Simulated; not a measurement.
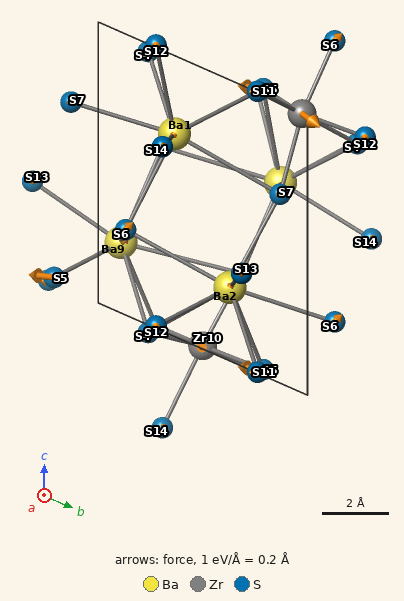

Starting geometry of solid Ba2ZrS4 (built on the database structure type) with the computed forces as orange arrows. Style: ball-and-stick. Shown: the cell of the calculation, reduced to other axes, along the a axis. Lengths and directions refer to the drawn axes.

Case: shaken.

Computed with an electronic-structure code, DFT, PBEsol, plane waves, PAW. Settings: plane-wave cutoff 420 eV; k-point mesh 4 × 4 × 4; occupations fermi dirac; smearing width 0.05 eV; no spin polarisation; cell and atoms relaxed; force threshold 0.01 eV/Å; at most 120 steps.

Question: What follows when this structure is relaxed?

Answer: It isn't relaxed: the largest force vector, on an S atom, is 5.15 eV/Å. The final displacements follow the starting forces only in part (cosine between the two patterns 0.45). After 7 accepted moves (10 points after the start) the energy has fallen by 1.721 eV per cell of the calculation. Largest force component: 5 eV/Å at the start, 0.0026 eV/Å at the end. Pressure: 1.88 GPa at the start and 0.00 GPa at the end. The line search rejected the trial steps at points 4, 8 of the run, counted from 0. At 1 point the geometry stayed and the basis and grid were re-selected for the new cell (energy shift of 0.2 meV per cell of the calculation at most each time). An S atom moves most relative to the cell: 0.44 Å along [0 −1 −1]. Largest moves by element: S 0.44 Å, Ba 0.25 Å, Zr 0.23 Å. The drawn cell changes as follows: a 6.933 → 7.112 Å (+2.6 %), b 6.962 → 6.899 Å (−0.9 %), c 8.562 → 8.457 Å (−1.2 %), α 113.8° → 114.1°, β 90.5° → 90.0°, γ 90.4° → 90.0°; the volume changes by +0.2 %. Some distances before and after: Ba–S 3.344 → 3.979 Å, Ba–S 3.467 → 3.979 Å, Ba–S 3.673 → 3.171 Å, Ba–S 2.881 → 3.362 Å. Among the angles between lasting bonds that change: Zr–S–Ba 101.9° → 86.6°, Ba–S–Ba 104.9° → 90.5°, Ba–S–Zr 81.4° → 95.7°. The space group (tolerance 0.01 Å) goes from P1 (No. 1) to Cmce (No. 64). The run took 3.6 min on 1 × NVIDIA H100 80GB HBM3 with 2 threads of AMD EPYC 7R13 Processor (Zen 3) (shared host), peak memory 1.4 GiB.
